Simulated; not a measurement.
Run report: GaP, single-point calculation (part 2 of 2)

Continued. System: GaP (slab, 16 atoms in the cell). Method: DFT PBEsol, scalar-relativistic, plane waves, PAW, no spin polarisation; cutoff 420 eV, 7×4×1 k-mesh, Gaussian smearing of 0.05 eV. The structure derives from a Materials Project entry. It belongs to a series of runs on one base structure; here: (1 0 1) slab cut from the bulk.

## Output, continued
```
  k-point 1: bands = ["-14.9132", "-14.8830", "-14.8579", "-14.7912", "-14.7867", "-14.7671", "-14.7565", "-14.7518", "-14.7184", "-14.6812", "-14.6767", "-14.6735", "-14.6534", "-14.6473", "-14.6427", "-14.6273", "-14.6212", "-14.6141", "-14.6099", "-14.6038", "-14.6019", "-14.5838", "-14.5708", "-14.5669", "-14.5611", "-14.5446", "-14.5229", "-14.5115", "-14.5031", "-14.4917", "-14.4871", "-14.4745", "-14.4523", "-14.4037", "-14.3780", "-13.8429", "-13.8158", "-13.7158", "-13.6919", "-13.6631", "-12.2963", "-11.6503", "-11.1761", "-10.8348", "-10.7008", "-10.1839", "-9.6935", "-9.0414", "-6.7020", "-6.2956", "-5.7161", "-5.5178", "-4.8643", "-4.3344", "-3.7214", "-3.0565", "-2.7535", "-2.4645", "-2.2490", "-1.9249", "-1.8723", "-1.8086", "-1.5475", "-1.3930", "-1.3111", "-1.1704", "-0.7330", "-0.5951", "-0.2990", "-0.0585", "0.1708", "0.1854", "0.5356", "1.0481", "1.6478", "1.8231", "2.1095", "2.2881", "2.6387", "2.6617", "3.2160", "3.4046", "3.6590", "3.8690", "4.1478", "4.1824", "4.2911", "4.4089"]
  k-point 2: bands = ["-14.9133", "-14.8828", "-14.8579", "-14.7920", "-14.7868", "-14.7674", "-14.7565", "-14.7466", "-14.7189", "-14.6811", "-14.6811", "-14.6739", "-14.6515", "-14.6480", "-14.6444", "-14.6263", "-14.6200", "-14.6149", "-14.6115", "-14.6034", "-14.6033", "-14.5838", "-14.5698", "-14.5666", "-14.5617", "-14.5446", "-14.5234", "-14.5114", "-14.5028", "-14.4918", "-14.4873", "-14.4741", "-14.4520", "-14.4036", "-14.3780", "-13.8458", "-13.8141", "-13.7158", "-13.6918", "-13.6630", "-11.8811", "-11.8187", "-11.3109", "-11.1896", "-10.6889", "-10.3127", "-9.5727", "-8.9219", "-6.7665", "-6.1055", "-5.2464", "-5.0919", "-4.3722", "-4.2092", "-3.8848", "-3.6921", "-3.4403", "-2.9047", "-2.5969", "-2.0877", "-2.0330", "-1.8839", "-1.3487", "-1.2843", "-1.1474", "-0.9029", "-0.8020", "-0.5043", "-0.3777", "0.0195", "0.0967", "0.1826", "0.6360", "0.9348", "1.1899", "1.6365", "2.0430", "2.6433", "2.7744", "2.9210", "3.1530", "3.3548", "3.7035", "4.0492", "4.1249", "4.5344", "4.6772", "4.7257"]
  k-point 14: bands = ["-14.9258", "-14.8810", "-14.8586", "-14.7901", "-14.7868", "-14.7828", "-14.7732", "-14.7577", "-14.7318", "-14.7028", "-14.6699", "-14.6658", "-14.6570", "-14.6314", "-14.6264", "-14.6236", "-14.6163", "-14.6116", "-14.6032", "-14.6021", "-14.5941", "-14.5904", "-14.5684", "-14.5631", "-14.5538", "-14.5416", "-14.5204", "-14.5053", "-14.4939", "-14.4913", "-14.4856", "-14.4739", "-14.4673", "-14.3980", "-14.3689", "-13.8297", "-13.7848", "-13.7692", "-13.6795", "-13.6559", "-11.0440", "-10.5898", "-10.1350", "-9.9139", "-9.7681", "-9.6468", "-9.2020", "-8.1795", "-6.8094", "-6.7744", "-6.5404", "-6.4524", "-6.1741", "-5.9554", "-5.2779", "-4.7118", "-4.0506", "-3.6647", "-3.4604", "-3.3155", "-3.1361", "-2.7010", "-2.4971", "-2.1755", "-1.9255", "-1.8523", "-1.7898", "-1.6759", "-1.5912", "-0.4674", "-0.4039", "0.1435", "0.3320", "0.7133", "1.4449", "2.2269", "2.3613", "2.5256", "2.7120", "3.2345", "3.3776", "3.9089", "4.0823", "4.1749", "4.2649", "4.5156", "4.6078", "4.7098"]
```

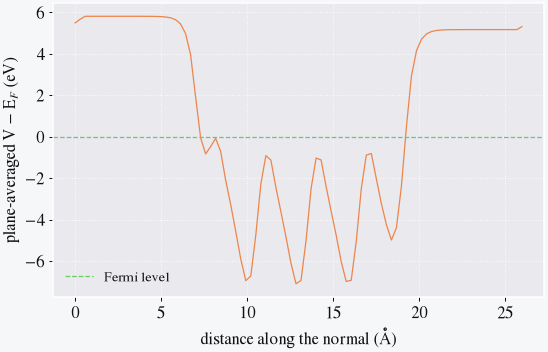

Fig. 1: Plane average of the electrostatic potential energy of an electron across the cell, from the Fermi level. The vacuum level lies 5.17 eV above the Fermi level on the upper side and 5.82 eV on the lower.

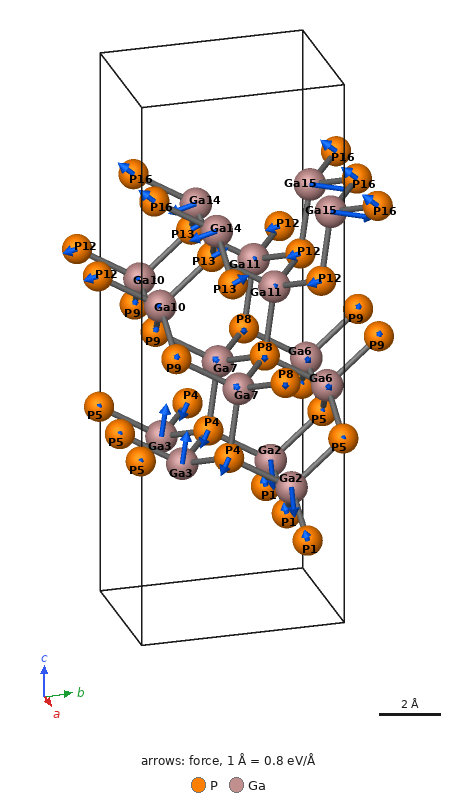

Fig. 2: Forces on the atoms as blue arrows (ball-and-stick view of the 2 × 1 repeat of the cell, with the vacuum cut short, seen slightly off an axis; bonded neighbours outside the cell are drawn too; atoms are numbered from 1 in the order of the input). The largest act on Ga15 (1.21 eV/Å); Ga3 (0.91 eV/Å); Ga2 (0.85 eV/Å); Ga14 (0.79 eV/Å), among others. The geometry is not a stationary point of this energy.

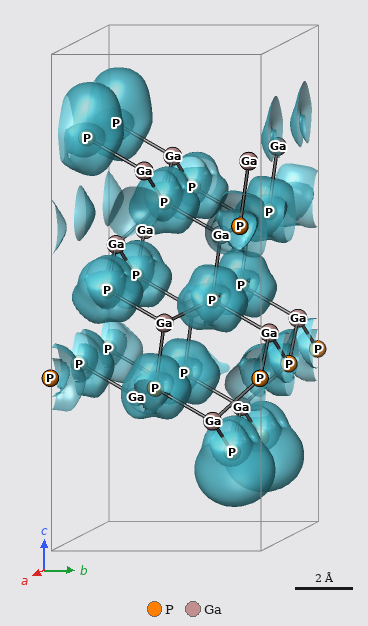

Fig. 3: Isosurface of the ELF at 0.7 (cyan), seen slightly off an axis. Only the valence region is drawn (cores and ρ < 0.01 e/Å³ removed). Sticks mark near contacts. Along the contacts the grid gives the following. Ga–P (2.35 Å): the ELF is about 0.75 at the midpoint. In a PAW calculation such maps are meaningful between the atoms, not at the nuclei.

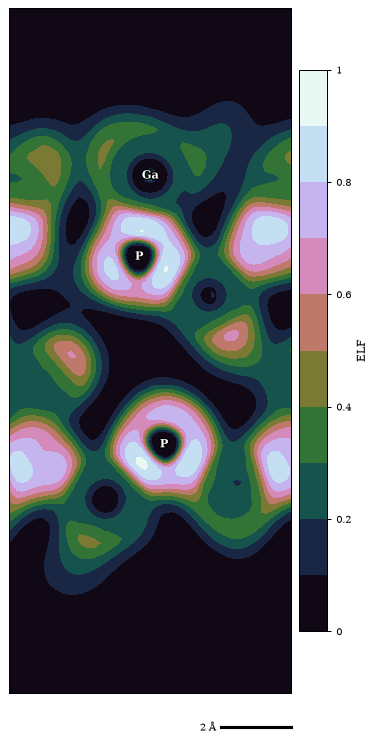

Fig. 4: ELF on the (11̄0) plane of the calculation cell, a cut from vacuum to vacuum. Atoms in the plane: P and Ga. Ga–P (2.35 Å): the ELF is about 0.70 at the midpoint.

The run was set up as follows.

## The input
```yaml
crystal:
  lattice:
    - [3.8327800659, 0.0, 0.0]
    - [-1.916390033, 7.1373045636, 0.0]
    - [0.0, 0.0, 26.2642166801]
  atoms:
    - { symbol: P, position: [0.3895161439, 0.7790322879, 0.2855596301] }
    - { symbol: Ga, position: [0.8761401955, 0.7522803909, 0.3369646471] }
    - { symbol: Ga, position: [0.1441637048, 0.2883274097, 0.3556116357] }
    - { symbol: P, position: [0.7296336908, 0.4592673816, 0.3787945735] }
    - { symbol: P, position: [0.9976572002, 0.9953144004, 0.3974415622] }
    - { symbol: Ga, position: [0.4842812517, 0.9685625034, 0.4488465792] }
    - { symbol: Ga, position: [0.7523047611, 0.5046095222, 0.4674935679] }
    - { symbol: P, position: [0.3377747471, 0.6755494941, 0.4906765057] }
    - { symbol: P, position: [0.6057982564, 0.2115965129, 0.5093234943] }
    - { symbol: Ga, position: [0.092422308, 0.1848446159, 0.5607285113] }
    - { symbol: Ga, position: [0.3604458173, 0.7208916347, 0.5793755] }
    - { symbol: P, position: [0.9459158033, 0.8918316066, 0.6025584378] }
    - { symbol: P, position: [0.2139393127, 0.4278786254, 0.6212054265] }
    - { symbol: Ga, position: [0.7005633642, 0.4011267284, 0.6726104434] }
    - { symbol: Ga, position: [0.9685868736, 0.9371737472, 0.6912574321] }
    - { symbol: P, position: [0.5540568596, 0.1081137191, 0.7144403699] }
basis:
  ecutwfc: 420
kpoints:
  mp_grid: { grid: [7, 4, 1] }
hamiltonian:
  xc: pbesol
scf:
  occupations: { method: gaussian, width: 0.05 }
output:
  forces: true
  stress: true
  eigenvalues: true
  write_density: true
  write_potential: true
  elf: true
  volumetric_format: npy
efield:
  axis: 3
  dipole_correction: true
  ramp_width: 0.04
```

Launch command:
```bash
dft run input.yaml --threads 2 --pin off --max-ram 5120MiB --backend cpu --events-out ev --progress --plain --runs-dir out
```

## Results in brief

| quantity | value |
| --- | --- |
| outcome | converged |
| electrons treated | 144 |
| free energy | −35866.1366 eV |
| work function, top face | 5.17 eV |
| work function, bottom face | 5.82 eV |
| Fermi energy | 0.306 eV |
| gap on the k-point mesh | none (metallic) |
| work function (upper face) | 5.17 eV |
| largest force (length of the vector) | 1.210 eV/Å |
| hardware | 2 threads of Intel Xeon @ 2.50GHz (Skylake/Cascade Lake), 189 GiB of memory available, shared host |
| wall time | 2.6 min (CPU time 5 min) |
| peak memory | 1.5 GiB |

## Notes

The program warns: the k-point mesh lowers the symmetry that the run can use.
